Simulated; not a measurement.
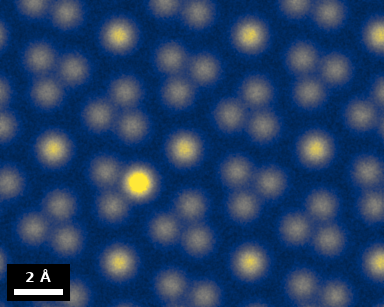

Dark-field STEM-like image of Si (Ia-3, No. 206) along [111]. The image is simulated as a sum over atoms of Z^1.7, blurred by a 0.83 Å probe (no channelling). The display is stretched by a gamma of 0.8; percentages refer to the linear signal. Shot noise was added.

The sample is 1 repeat (5.8 Å) thick. One point defect was put into the perfect crystal, without relaxing the atoms around it. Brightness is counted from the darkest point of the image. Host structure: coordinates from a relaxation with DFT r2SCAN, scalar-relativistic, plane waves, PAW.

**Where is the defect (in Å from the left and the top edge), and what does its contrast suggest?**

At about 6 Å from the left and 8 Å from the top. The column is brighter, which points to a heavier atom. The column holds 1 atom (Si) through the sample, and one Si atom is replaced by Ge, so its peak rises to about 410 % of that of its equals.

The r2SCAN cell relaxation behind this (8 atoms in its input) needed 46 s of wall time on one thread (processor not recorded). The program was a development build.
